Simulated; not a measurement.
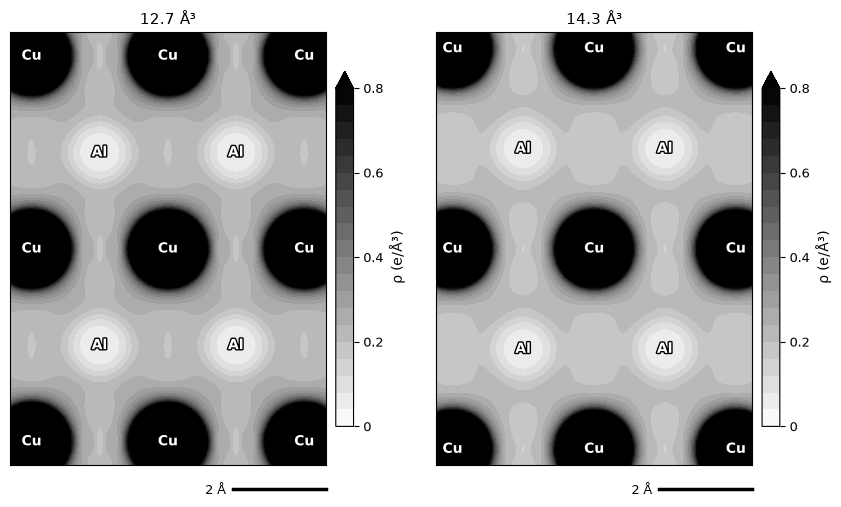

AlCu. The valence pseudo-density of cells scaled evenly to different volumes (given per atom above each panel), on the (011̄) plane of each (indices in the axes of the cell below), at one length scale and on one colour scale.

A structure from a database of computed crystals, not necessarily the ambient phase.

The calculation used an electronic-structure code, Kohn-Sham DFT of a periodic cell, PBEsol, built-in PAW.

Core electrons are frozen (PAW), and the valence fields are smoothed inside the atomic spheres.

The largest cell:

```
CELL_PARAMETERS angstrom
3.05630 0.00000 0.00000
0.00000 3.05630 0.00000
0.00000 0.00000 3.05630
ATOMIC_POSITIONS crystal
Cu 0.50000 0.50000 0.50000
Al 0.00000 0.00000 0.00000
```

| volume (Å³/atom) | Al–Cu contact in the plane (Å) | ρ at its midpoint (e/Å³) | pressure (GPa) | 
| --- | --- | --- | --- |
| 12.74 | 2.548 | 0.276 | 2.0 | 
| 13.47 | 2.596 | ? | ? | 
| 14.27 | 2.647 | 0.238 | −9.9 | 

Q: Estimate the missing row, and compare with the calculation.

A: Over the known rows ln ρ falls by 1.50 per Å of Al–Cu distance (the line through the two), which gives 0.257 e/Å³ at 2.596 Å; the calculation gives 0.256 e/Å³. For the pressure, a straight line in volume between the neighbouring rows gives −3.7 GPa; the calculation gives −4.7, lower because pressure rises ever faster on compression.

Wall-clock times with 2 atoms in the input: PBEsol single point (2 runs), 0.94 to 0.97 s each; PBEsol cell relaxation, 3.9 s. They ran on 2 threads of Arm Neoverse V1. Launch command: `dft run input.yaml --threads 2 --pin off --max-ram 5632MiB --backend cpu --events-out ev --progress --plain --runs-dir out`. The times give a sense of scale, and aren't a controlled comparison. The hosts were shared, so the times are rough. The program was a development build.
